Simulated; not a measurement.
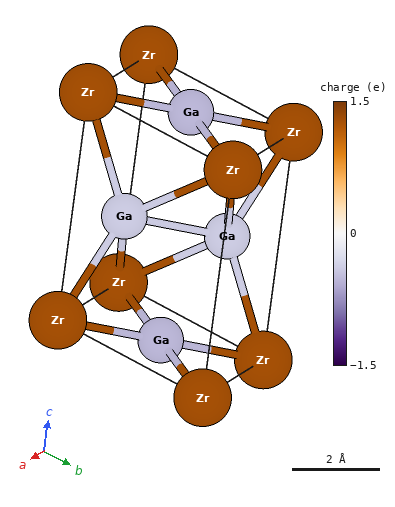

An orthographic ball-and-stick view of the structure, slightly off an axis. One cell (the run's own, in a reduced setting) is framed, with atoms on its boundary repeated. The atoms of this ZrGa$_{3}$ cell are coloured by their Bader charge.

Setup: DFT r2SCAN, scalar-relativistic, plane waves, PAW; a basis cut at 500 eV, k-points about 0.16 Å⁻¹ apart, Gaussian smearing of 0.1 eV, no spin polarisation.

Question: Who donates electrons here and who accepts them?

Answer: Most positive: Zr; most negative: Ga. Charges: about Zr +1.3 e; Ga -0.5 to -0.4 e.

Origin of the cell: a structure as deposited in the Crystallography Open Database. Earlier steps of the study may have refined or changed the cell and positions. An electronic-structure calculation with the program was run on it.

The r2SCAN single point behind this (4 atoms in its input) took 3.5 min (wall time) on one thread of Arm Neoverse V2, with a peak memory of 1.6 GiB. The host was shared with other jobs. The program was a development build.
